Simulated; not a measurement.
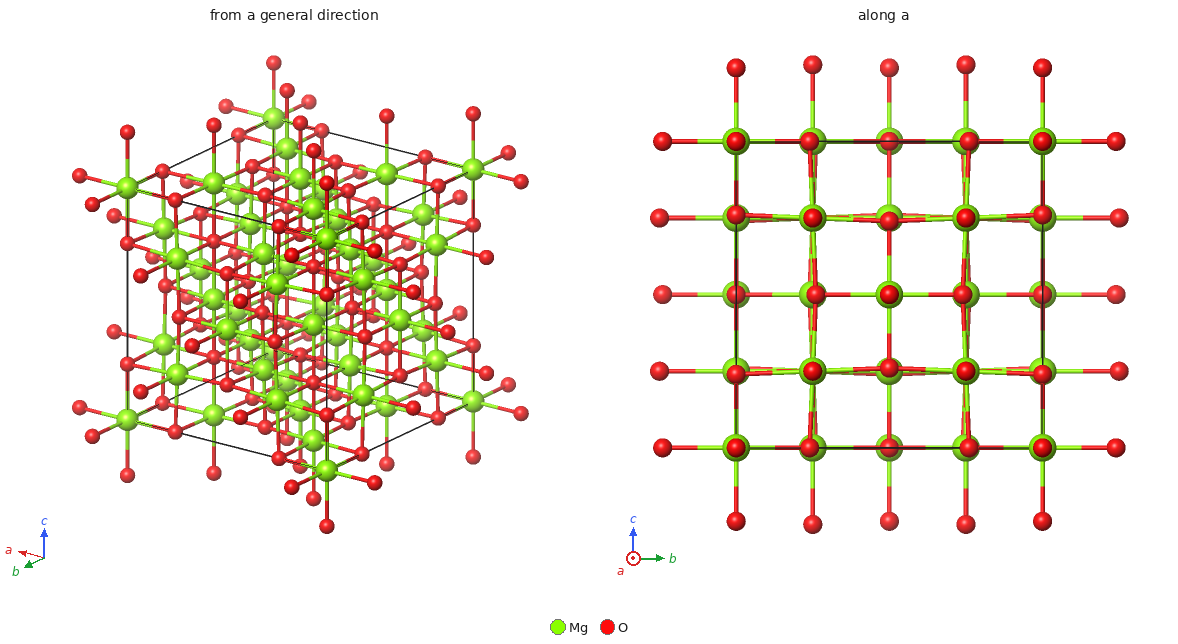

The crystal in a ball-and-stick representation, seen from a general direction and along the a axis. The conventional unit cell is outlined; an atom on or near a face, edge or corner is repeated at each equivalent position. A few atoms beyond the faces are included.

Lattice: a = 8.508 Å, b = 8.508 Å, c = 8.508 Å, α = 90.00°, β = 90.00°, γ = 90.00°.

The composition is Mg7O8.

**Which Bravais lattice does it have?**

Face-centred cubic.

**How many neighbours does Mg have, and of what kind?**

Six O in an octahedral arrangement at about 2.0 to 2.1 Å.

**Describe the bonded network.**

The bonds build a three-dimensional framework.

The initial geometry was a measured structure from the Crystallography Open Database. Later steps of the study changed the cell or its atoms. The atoms were relaxed in a fixed cell with DFT PBE, scalar-relativistic, plane waves, PAW.

Run time: the PBE relaxation behind this (15 atoms in its input) took 6.7 s of wall time on 4 threads of Arm Neoverse V2, with a peak memory of 0.58 GiB. The host was shared, so the time is rough. The program was a development build.
